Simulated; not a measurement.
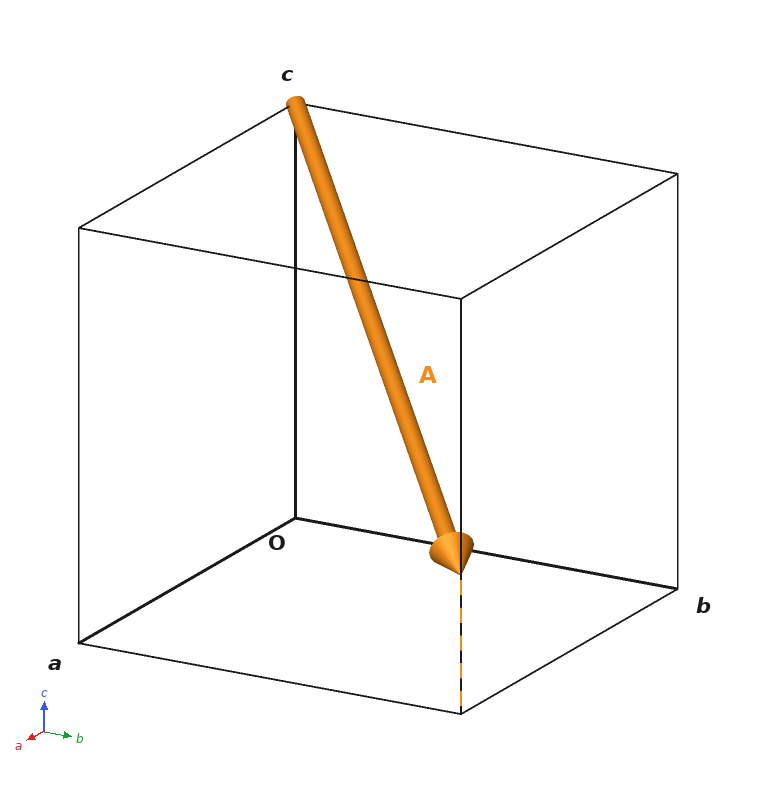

For WN, a calculation's input that goes back to an entry of the Crystallography Open Database (an earlier step may have relaxed or displaced it): the arrow starts at a corner of the unit cell and ends on its surface; where a tip isn't a corner, dashed lines run from it parallel to the axes. Symmetry computed with spglib at a tolerance of 0.002 Å; standard conventional cell.

a = 4.130 Å, b = 4.130 Å, c = 4.130 Å, α = 90.00°, β = 90.00°, γ = 90.00°.

Question: Index the direction.

Answer: Arrow A runs from (0, 0, 1) to (1, 1, 1/3), so [3 3 −2].

Question: How long is the vector ua + vb + wc?

Answer: 19.371 Å.

Question: In Fm-3m, No. 225, how many directions are equivalent to A (Laue class m-3m, both senses counted)?

Answer: 24.

The PBE single point behind this (2 atoms in its input) took 3.4 s of wall time on one thread (processor not recorded). The program was a development build.
